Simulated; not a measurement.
Consider SrAg5.

The calculation's input:

```
crystal:
  lattice:
    - [5.3438017657, 0.0, 0.0]
    - [-2.6719008829, 4.6278680819, 0.0]
    - [0.0, 0.0, 4.4456045689]
  atoms:
    - { symbol: Sr, position: [0.0, 0.0, 0.0] }
    - { symbol: Ag, position: [0.3333333333, 0.6666666667, 0.0] }
    - { symbol: Ag, position: [0.6666666667, 0.3333333333, 0.0] }
    - { symbol: Ag, position: [0.5, 0.0, 0.5] }
    - { symbol: Ag, position: [0.5, 0.5, 0.5] }
    - { symbol: Ag, position: [0.0, 0.5, 0.5] }
basis:
  ecutwfc: 420
kpoints:
  mp_grid: { grid: [6, 6, 8] }
hamiltonian:
  xc: pbesol
scf:
  occupations: { method: gaussian, width: 0.1 }
output:
  forces: true
  stress: true
  eigenvalues: true
  write_density: true
  write_potential: true
  elf: true
  volumetric_format: npy
relax:
  adjacent_minimum: "off"
  f_tol: 0.01
  max_steps: 30
  cell: { stress_tol: 0.1, fix: [volume] }
```

Launched as:

```sh
dft run input.yaml --threads 1 --pin off --max-ram 2560MiB --backend cpu --events-out ev --progress --plain --runs-dir out
```

Below, planes, directions and counts refer to the conventional cell (a = 5.34 Å, b = 5.34 Å, c = 4.46 Å, α = 90.00°, β = 90.00°, γ = 120.00°).

The fields are those of the run's last geometry, not of the input's.

Space group P6/mmm; changed on purpose from its base cell (volume × 0.88, shape and atoms relaxed); computed pressure about 14 GPa in this cell; computed without spin polarisation.

The calculation used DFT PBEsol, scalar-relativistic, plane waves, PAW.

Question: Predict the valence pseudo-density and electron localisation function between the atoms.

Answer: Sr–Ag (3.08 Å): ρ at the midpoint is about 0.14 e/Å³; the ELF is about 0.10 at the midpoint (no localised pair shows between them).

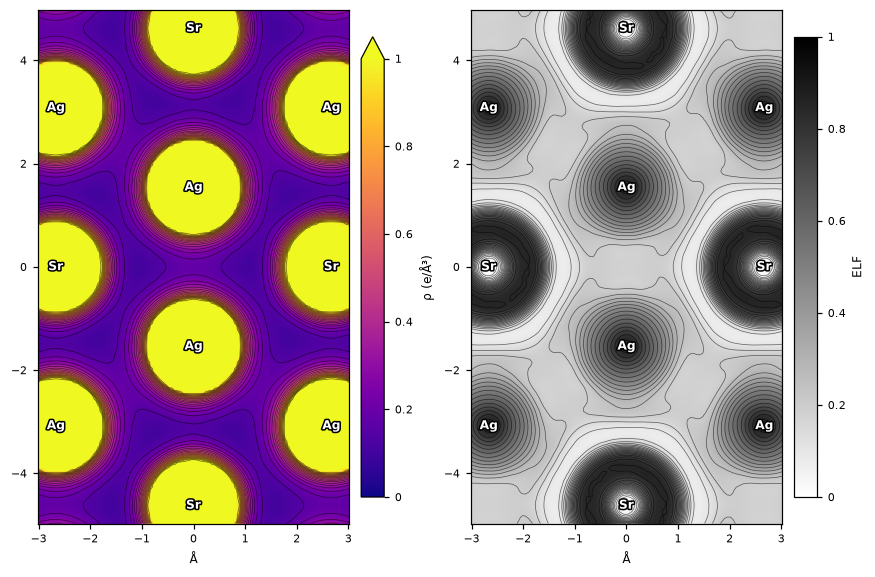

Computed valence pseudo-density and electron localisation function on the (001) plane of the conventional cell, in this order. 

In a PAW calculation such maps are meaningful between the atoms, not at the nuclei.

Cost: the PBEsol fixed-volume relaxation behind this (6 atoms in its input) took 48 s on one thread of Arm Neoverse V1, with a peak memory of 0.48 GiB. The host was shared, so the time is rough. The program was a development build.
